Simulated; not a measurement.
**Run report: Sb2Au, band-structure calculation (part 1 of 3)**

- system: Sb2Au (slab, 12 atoms in the cell)
- method: DFT PBE, spin-orbit coupling, plane waves, PAW

The structure derives from an entry of the Crystallography Open Database. It belongs to a series of runs on one base structure; here: bands of the relaxed slab with spin-orbit coupling. Figures and captions count atoms from 1; the log counts them from 0 in places.

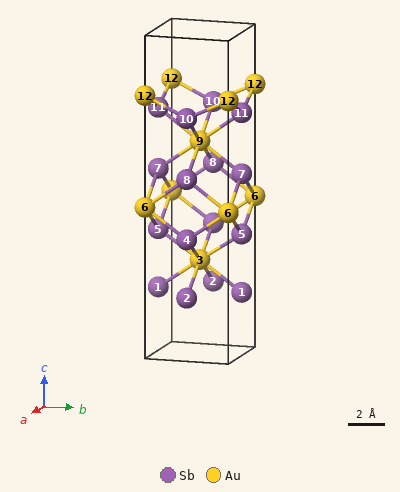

**Figure 1.** The input geometry (ball-and-stick view of the cell of the calculation, with the vacuum cut short, seen slightly off an axis; atoms are numbered from 1 in the order of the input). Near neighbours in the crystal (not all of them lie inside the picture): Sb has 2 Au at 2.97 Å; Au has 8 Sb at 2.91 to 3.00 Å; Sb has 4 Au at 2.69 to 3.00 Å; Au has 4 Sb at 2.69 Å.

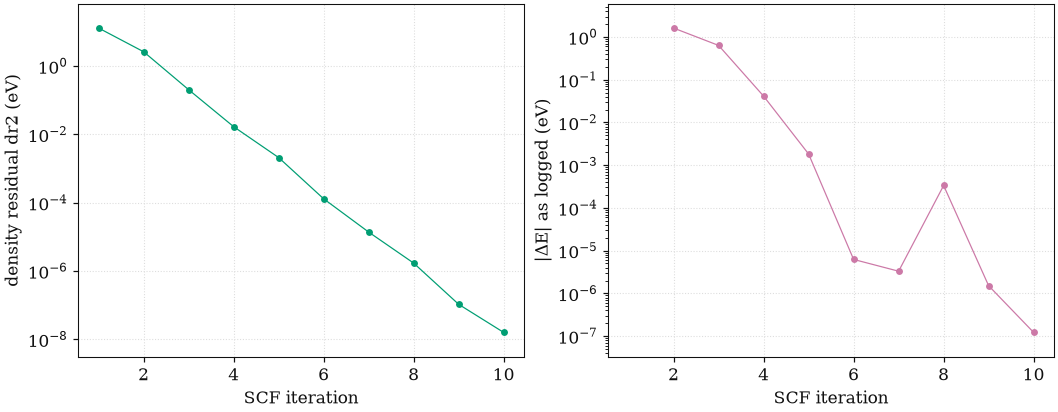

**Figure 2.** Convergence of the self-consistent field: density residual dr2 and size of the energy change against the SCF iteration. The residual falls at every step.

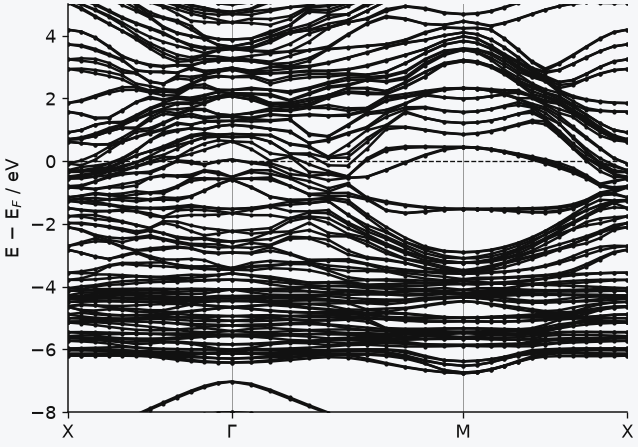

**Figure 3.** Band structure along X–Γ–M–X, with energies from the Fermi level. Bands cross the Fermi level: a metal at this level of theory.

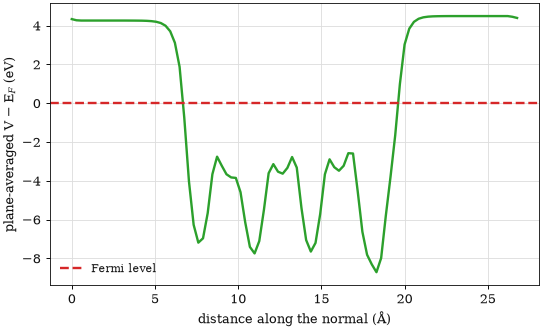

**Figure 4.** Plane average of the electrostatic potential energy of an electron across the cell, from the Fermi level. The vacuum level lies 4.50 eV above the Fermi level on the upper side and 4.27 eV on the lower.

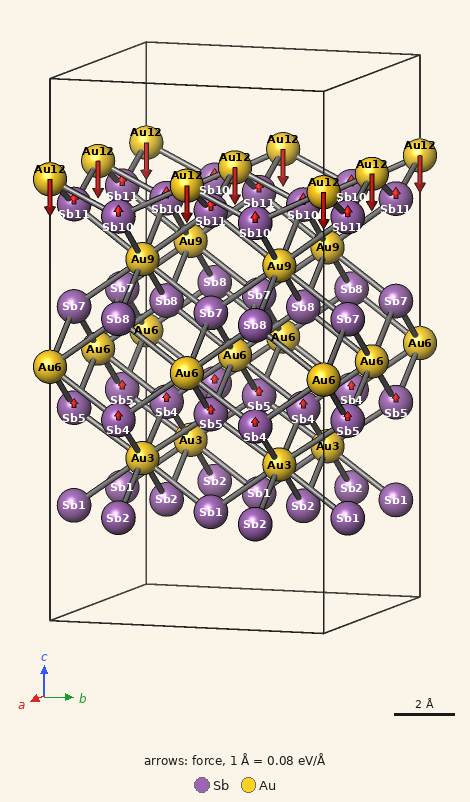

**Figure 5.** Forces on the atoms as red arrows (ball-and-stick view of the 2 × 2 repeat of the cell, with the vacuum cut short, seen slightly off an axis; atoms are numbered from 1 in the order of the input); the smallest are left out. The largest act on Au12 (0.10 eV/Å); Sb10, Sb11 (0.03 eV/Å). The geometry is not a stationary point of this energy.

The input and output of the run follow.

## The input
```yaml
crystal:
  lattice:
    - [4.8657908786, 0.0, 0.0]
    - [0.0, 4.8657908786, 0.0]
    - [0.0, 0.0, 27.0422180414]
  atoms:
    - { symbol: Sb, position: [0.5, 0.0, 0.2830469607] }
    - { symbol: Sb, position: [0.0, 0.5, 0.2830469607] }
    - { symbol: Au, position: [0.5, 0.5, 0.3462107682] }
    - { symbol: Sb, position: [0.0, 0.5, 0.4053415456] }
    - { symbol: Sb, position: [0.5, 0.0, 0.4053415456] }
    - { symbol: Au, position: [0.0, 0.0, 0.4678849651] }
    - { symbol: Sb, position: [0.5, 0.0, 0.5319440515] }
    - { symbol: Sb, position: [0.0, 0.5, 0.5319440515] }
    - { symbol: Au, position: [0.5, 0.5, 0.5951790235] }
    - { symbol: Sb, position: [0.0, 0.5, 0.6601205586] }
    - { symbol: Sb, position: [0.5, 0.0, 0.6601205586] }
    - { symbol: Au, position: [0.0, 0.0, 0.7025870752] }
basis:
  ecutwfc: 420
kpoints:
  mp_grid: { grid: [7, 7, 1] }
  band_path:
    path: [[0.5, 0, 0], [0, 0, 0], [0.5, 0.5, 0], [0.5, 0, 0]]
    npoints: 12
hamiltonian:
  xc: pbe
scf:
  occupations: { method: gaussian, width: 0.1 }
  n_extra_bands: 60
output:
  forces: true
  eigenvalues: true
  populations: true
  fatbands: true
magnetization:
  noncollinear: true
  spin_orbit: true
efield:
  axis: 3
  dipole_correction: true
  ramp_width: 0.04
```

Launch command:
```bash
dft run input.yaml --threads 4 --pin off --max-ram 10240MiB --backend cpu --events-out ev --progress --plain --runs-dir out
```

## What the program printed
```
scf.n_extra_bands = 60 over 196 filled bands (N_el = 196.0): the run solves 256 bands
Engine: dft, aarch64-unknown-linux-gnu
Pseudopotentials: kind: paw_fr
Pseudopotential: Sb, paw_fr, valence charge 15, recommended cutoff 420 eV (normal), Sb.paw#standard-fr
Pseudopotential: Au, paw_fr, valence charge 19, recommended cutoff 420 eV (normal), Au.paw#standard-fr
Functional definition: PBE
  parameter kappa = 0.804
  parameter beta = 0.06672455060314922
  exchange = pbe_x(kappa = kappa, mu = beta*pi^2/3)
  correlation = pbe_c(beta = beta)
non-collinear run that drives no moment, with spin-orbit: no starting moment large enough to seed its density (crystal.atoms[].spin), no starting occupations that ask for one, no magnetisation constraint and no magnetic field, so the semilocal B_xc is pinned to zero
Crystal: 12 atoms, lattice volume = 640.249 Å³
Basis set: ecut = 420 eV, 12479 PW (Γ), exchange–correlation on 72×72×384 points (8 copies of the dense FFT grid, shifted against one another)
Bands: 256, of which v1, the nominal top of the filled ones, is band 196 counted from 1 (195 counted from 0)
Symmetry: 8 space group operations + 8 with time reversal
Space group: P4mm (ITA 99), of the structure as read, at distance tolerance 8.6e-5 Å
k-points: 10 of 49
Projection manifold: j_resolved (fully-relativistic pseudo-atomic orbitals)
Non-local potential: Sb, projectors of the file, l = 0: 2, l = 1: 4, l = 2: 4, l = 3: 4
Non-local potential: Au, projectors of the file, l = 0: 3, l = 1: 4, l = 2: 4, l = 3: 2
PAW form: soft (Blöchl's): semilocal exchange-correlation on the pseudo side does not see the compensation charge
PAW one-centre angular grid: Sb, 590 points (default); XC on 96 Gauss nodes
PAW one-centre angular grid: Au, 590 points (default); XC on 64 Gauss nodes
Initial density: superposition of atomic densities (neutral atoms: chi_scale 0, normalization atom)
Initial wavefunctions: pseudopotential atomic-orbital guess
Functional: x = pbe(κ = 0.804, μ = 0.2195149727645171), c = pbe(β = 0.06672455060314922)
SCF iter   1: F=—  HF=-104642.653109 eV  |F-HF|=—  |Δ(HF+E_count)|=         —  Δρ=3.57e-2  dr2=1.29e1  dr2_m=0.00e0 (ungated)  ethr=3.10e-3  |M|=0.00e0 ∫|m|=0.00e0 μB  |m|>n=0.0e0 m-floor=0.0e0 τ_xc=0.0e0  β_m=1.00  p=-0.000 e·Å  D=-1.63e-6 V/Å  ΔV_dip=0.00 eV  dr2_dipole=4.62e-1  V_vac-E_F(+/−)=4.41/4.41 eV  ⟨swp⟩=8.5  Hψ=13316  notcnv=0  defer=252
efield: sawtooth ramp at fractional position 0.9728 (placed from the atoms, in the widest stretch of the axis that holds none; the zero of the levels goes with the place), width 0.0400; the density the first Hamiltonian is built on has a dipole p = -0.000 e·Å; the dipole correction subtracts the counter field D = -1.63e-6 V/Å, which shifts the + side's vacuum level by +0.00 eV against the − side's; the planar-averaged density in the ramp window peaks in size at 3.6e-6 e/Å³
preconditioner: auto → LDOS  [metal: Δε(μ)=0.010 eV  Ē_g=8.694 eV  σ=0.100 eV  W_gap=0.06  n_scr=122 (ndim 8)  ℏωp=13.5 eV  f_vac=0.470  D(μ)=7.03/eV (n_scr^D=32)  β→1.0]
spin=Noncollinear: LDOS preconditioning applied to the charge; magnetization (m_x, m_y, m_z) channels mix plain (no charge-response kernel on spin).
SCF iter   2: F=—  HF=-104641.048046 eV  |F-HF|=—  |Δ(HF+E_count)|=    1.61e0  Δρ=2.04e-2  dr2=2.61e0  dr2_m=0.00e0 (ungated)  ethr=3.10e-3  |M|=0.00e0 ∫|m|=0.00e0 μB  |m|>n=0.0e0 m-floor=0.0e0 τ_xc=0.0e0  β_m=0.84  p=-0.017 e·Å  D=-4.74e-3 V/Å  ΔV_dip=0.13 eV  dr2_dipole=2.64e-3  V_vac-E_F(+/−)=4.46/4.33 eV  ⟨swp⟩=3.0  Hψ=5389  notcnv=0  defer=512
SCF iter   3: F=—  HF=-104640.416477 eV  |F-HF|=—  |Δ(HF+E_count)|=   6.32e-1  Δρ=4.83e-3  dr2=2.02e-1  dr2_m=0.00e0 (ungated)  ethr=1.33e-3  |M|=0.00e0 ∫|m|=0.00e0 μB  |m|>n=0.0e0 m-floor=0.0e0 τ_xc=0.0e0  β_m=0.75  p=-0.021 e·Å  D=-6.04e-3 V/Å  ΔV_dip=0.16 eV  dr2_dipole=2.29e-2  V_vac-E_F(+/−)=4.51/4.35 eV  ⟨swp⟩=2.2  Hψ=4971  notcnv=0  defer=506
SCF iter   4: F=—  HF=-104640.375334 eV  |F-HF|=—  |Δ(HF+E_count)|=   4.11e-2  Δρ=1.16e-3  dr2=1.67e-2  dr2_m=0.00e0 (ungated)  ethr=1.03e-4  |M|=0.00e0 ∫|m|=0.00e0 μB  |m|>n=0.0e0 m-floor=0.0e0 τ_xc=0.0e0  β_m=0.67  p=-0.024 e·Å  D=-6.92e-3 V/Å  ΔV_dip=0.19 eV  dr2_dipole=1.57e-3  V_vac-E_F(+/−)=4.50/4.31 eV  ⟨swp⟩=2.5  Hψ=4080  notcnv=0  defer=506
SCF iter   5: F=—  HF=-104640.373519 eV  |F-HF|=—  |Δ(HF+E_count)|=   1.82e-3  Δρ=2.87e-4  dr2=2.08e-3  dr2_m=0.00e0 (ungated)  ethr=8.50e-6  |M|=0.00e0 ∫|m|=0.00e0 μB  |m|>n=0.0e0 m-floor=0.0e0 τ_xc=0.0e0  β_m=0.69  p=-0.027 e·Å  D=-7.66e-3 V/Å  ΔV_dip=0.21 eV  dr2_dipole=5.92e-4  V_vac-E_F(+/−)=4.50/4.29 eV  ⟨swp⟩=2.3  Hψ=2912  notcnv=0  defer=506
SCF iter   6: F=—  HF=-104640.373525 eV  |F-HF|=—  |Δ(HF+E_count)|=   6.22e-6  Δρ=9.61e-5  dr2=1.29e-4  dr2_m=0.00e0 (ungated)  ethr=1.06e-6  |M|=0.00e0 ∫|m|=0.00e0 μB  |m|>n=0.0e0 m-floor=0.0e0 τ_xc=0.0e0  β_m=0.65  p=-0.029 e·Å  D=-8.29e-3 V/Å  ΔV_dip=0.22 eV  dr2_dipole=3.23e-5  V_vac-E_F(+/−)=4.50/4.27 eV  ⟨swp⟩=2.0  Hψ=2843  notcnv=0  defer=506
SCF iter   7: F=—  HF=-104640.373521 eV  |F-HF|=—  |Δ(HF+E_count)|=   3.30e-6  Δρ=4.14e-5  dr2=1.37e-5  dr2_m=0.00e0 (ungated)  ethr=6.59e-8  |M|=0.00e0 ∫|m|=0.00e0 μB  |m|>n=0.0e0 m-floor=0.0e0 τ_xc=0.0e0  β_m=0.65  p=-0.029 e·Å  D=-8.33e-3 V/Å  ΔV_dip=0.23 eV  dr2_dipole=4.44e-8  V_vac-E_F(+/−)=4.49/4.27 eV  ⟨swp⟩=2.8  Hψ=3890  notcnv=0  defer=506
SCF iter   8: F=—  HF=-104640.373855 eV  |F-HF|=—  |Δ(HF+E_count)|=   3.34e-4  Δρ=1.26e-5  dr2=1.69e-6  dr2_m=0.00e0 (ungated)  ethr=6.98e-9  |M|=0.00e0 ∫|m|=0.00e0 μB  |m|>n=0.0e0 m-floor=0.0e0 τ_xc=0.0e0  β_m=0.64  p=-0.030 e·Å  D=-8.46e-3 V/Å  ΔV_dip=0.23 eV  dr2_dipole=2.45e-8  V_vac-E_F(+/−)=4.50/4.27 eV  ⟨swp⟩=2.6  Hψ=4250  notcnv=0  defer=506
SCF iter   9: F=—  HF=-104640.373857 eV  |F-HF|=—  |Δ(HF+E_count)|=   1.51e-6  Δρ=3.39e-6  dr2=1.05e-7  dr2_m=0.00e0 (ungated)  ethr=8.63e-10  |M|=0.00e0 ∫|m|=0.00e0 μB  |m|>n=0.0e0 m-floor=0.0e0 τ_xc=0.0e0  β_m=0.70  p=-0.030 e·Å  D=-8.48e-3 V/Å  ΔV_dip=0.23 eV  dr2_dipole=6.00e-9  V_vac-E_F(+/−)=4.50/4.27 eV  ⟨swp⟩=2.7  Hψ=3907  notcnv=0  defer=506
SCF iter  10: F=-104640.373857 eV  HF=-104640.373857 eV  |F-HF|=9.60e-8  |Δ(HF+E_count)|=   1.22e-7  Δρ=1.35e-6  dr2=1.58e-8  dr2_m=0.00e0 (ungated)  ethr=5.10e-11  |M|=0.00e0 ∫|m|=0.00e0 μB  |m|>n=0.0e0 m-floor=0.0e0 τ_xc=0.0e0  p=-0.030 e·Å  D=-8.50e-3 V/Å  ΔV_dip=0.23 eV  dr2_dipole=5.84e-10  V_vac-E_F(+/−)=4.50/4.27 eV  ⟨swp⟩=16.8  Hψ=14634  notcnv=0
SCF 1 converged in 10 iterations: F = -104640.373857 eV  dr2 = 1.58e-8
  greatest PAW one-centre occupation: 1.000 electrons in one spin orbital (limit 2), on the Au atom at site 8 (counted from 0), in its partial waves of l = 0
NSCF: frozen V_eff on 37 k-points
efield: sawtooth ramp at fractional position 0.9728 (kept from the solve that this one continues, or follows in the run), width 0.0400; the density the first Hamiltonian is built on has a dipole p = -0.030 e·Å; the dipole correction subtracts the counter field D = -8.50e-3 V/Å, which shifts the + side's vacuum level by +0.23 eV against the − side's; the planar-averaged density in the ramp window peaks in size at 3.5e-6 e/Å³
SCF converged after 10 iterations
Magnetization: |M| = 0.0000 μB,  M = (+0.0000, +0.0000, +0.0000) μB
Absolute magnetization: 0.0000 μB (∫|m|)
  site 0: m = (+0.0000, +0.0000, +0.0000) μB, |m| = 0.0000 μB  (R = 1.23 Å)
  site 1: m = (+0.0000, +0.0000, +0.0000) μB, |m| = 0.0000 μB  (R = 1.23 Å)
  site 2: m = (+0.0000, +0.0000, +0.0000) μB, |m| = 0.0000 μB  (R = 1.20 Å)
  site 3: m = (+0.0000, +0.0000, +0.0000) μB, |m| = 0.0000 μB  (R = 1.20 Å)
  site 4: m = (+0.0000, +0.0000, +0.0000) μB, |m| = 0.0000 μB  (R = 1.20 Å)
  site 5: m = (+0.0000, +0.0000, +0.0000) μB, |m| = 0.0000 μB  (R = 1.22 Å)
  site 6: m = (+0.0000, +0.0000, +0.0000) μB, |m| = 0.0000 μB  (R = 1.23 Å)
  site 7: m = (+0.0000, +0.0000, +0.0000) μB, |m| = 0.0000 μB  (R = 1.23 Å)
  site 8: m = (+0.0000, +0.0000, +0.0000) μB, |m| = 0.0000 μB  (R = 1.23 Å)
  site 9: m = (+0.0000, +0.0000, +0.0000) μB, |m| = 0.0000 μB  (R = 1.11 Å)
  site 10: m = (+0.0000, +0.0000, +0.0000) μB, |m| = 0.0000 μB  (R = 1.11 Å)
  site 11: m = (+0.0000, +0.0000, +0.0000) μB, |m| = 0.0000 μB  (R = 1.11 Å)
Free energy (F): -104640.373857 eV
Harris-Foulkes:  -104640.373857 eV  (|F-HF|=9.60e-8)
Internal energy: -104640.338437 eV  (E = F + TS)
E sigma→0 (E₀):  -104640.356147 eV
Entropy (-TS):   -0.035420 eV (-2.952 meV/atom)
Fermi energy:    3.767576 eV
Dipole field:    D = -0.008514 V/Å  (p = -0.030123 e·Å, saw-weighted, corrected)
Work function:   Φ+ = 4.4958 eV   Φ− = 4.2656 eV
Levels:          The Fermi level and band energies are counted from a zero that moves with the ramp; work functions are not
--- Per-component energies (eV) ---
  E_band       = -4279.574394
  E_kinetic    = 4066.390627
  E_local      = -194712.939327  (includes V_loc(G=0)·N_el)
  E_nonlocal   = 3133.435256
  E_hartree    = 95233.800220
  E_xc         = -2019.692964
  E_vxc        = -1869.407728  (∫ρ·V_xc dr)
  E_paw        = -75553.818717  (= ΣΔE_a)
  E_vpaw       = -5364.624644  (= ΣTr[D̂ρ^β])
  E_aug_tail   = 0.005277  (compensation charges beyond the density's cutoff)
  E_efield     = 0.000128  (sawtooth field / dipole correction)
  E_vefield    = -0.011984  (∫n·V_field dr)
  E_ewald      = 65212.481065
  E_smearing   = -0.035420  (= −TS)
  E_closure    = 0.000000  (closes the sum)
  Σ components = -104640.373857   (vs F -104640.373857, Δ=0.00e0)
--- Forces (eV/Å), atoms counted from 1 ---
  atom   1  Sb    -0.00000000    -0.00000000    -0.00670755
  atom   2  Sb     0.00000000     0.00000000    -0.00670755
  atom   3  Au    -0.00000000     0.00000000    -0.01211744
  atom   4  Sb    -0.00000000    -0.00000000     0.02642682
  atom   5  Sb     0.00000000     0.00000000     0.02642682
  atom   6  Au    -0.00000000    -0.00000000    -0.01367170
  atom   7  Sb    -0.00000000     0.00000000     0.01906757
  atom   8  Sb     0.00000000     0.00000000     0.01906757
  atom   9  Au    -0.00000000    -0.00000000    -0.01472480
  atom  10  Sb     0.00000000     0.00000000     0.03270237
  atom  11  Sb    -0.00000000     0.00000000     0.03270237
  atom  12  Au    -0.00000000     0.00000000    -0.10241244
  max |Σ_I F_I| component: 5.21e-5 eV/Å
--- Band table (eV; the first three rows and the last of 10) ---
```

The PBE single point with spin-orbit coupling behind this (12 atoms in its input) took 24 min of wall time on 4 threads of Arm Neoverse V2, with a peak memory of 9.1 GiB. The host was shared with other jobs. The program was a development build.
